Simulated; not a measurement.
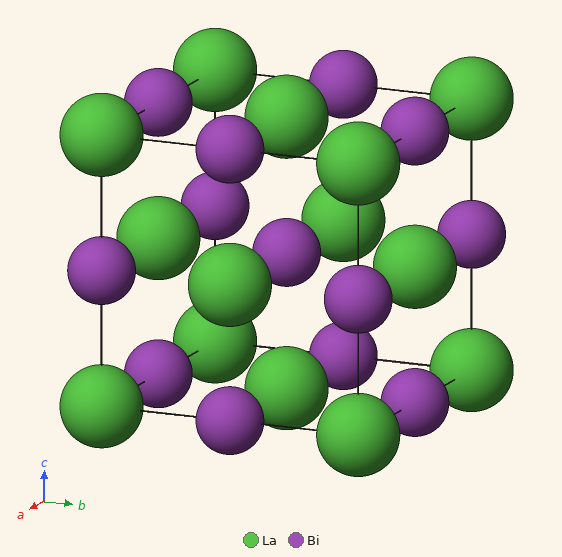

Crystal structure, spheres-only style, seen slightly off an axis. Thin lines show the conventional unit cell, with boundary atoms drawn in all their periodic places. Cell: a = 6.476 Å, b = 6.476 Å, c = 6.476 Å, α = 90.00°, β = 90.00°, γ = 90.00°.

What can be read from this drawing?

It has the composition LaBi. The structure has Fm-3m (No. 225) symmetry and a face-centred cubic lattice. The arrangement is known as rock salt (NaCl type). There are 8 atoms in the cell: 4 La, 4 Bi. Around each La lie six Bi in an octahedral arrangement at about 3.2 Å. The neighbours of Bi are six La in an octahedral arrangement at about 3.2 Å.

The structure was taken from a structure as deposited in the Crystallography Open Database. The cell was then strained or its atoms displaced on purpose. A calculation with the program used it as input.

Timing: the run behind this (2 atoms in its input) needed 5.2 s of wall time on one thread (processor not recorded). The program was a development build.
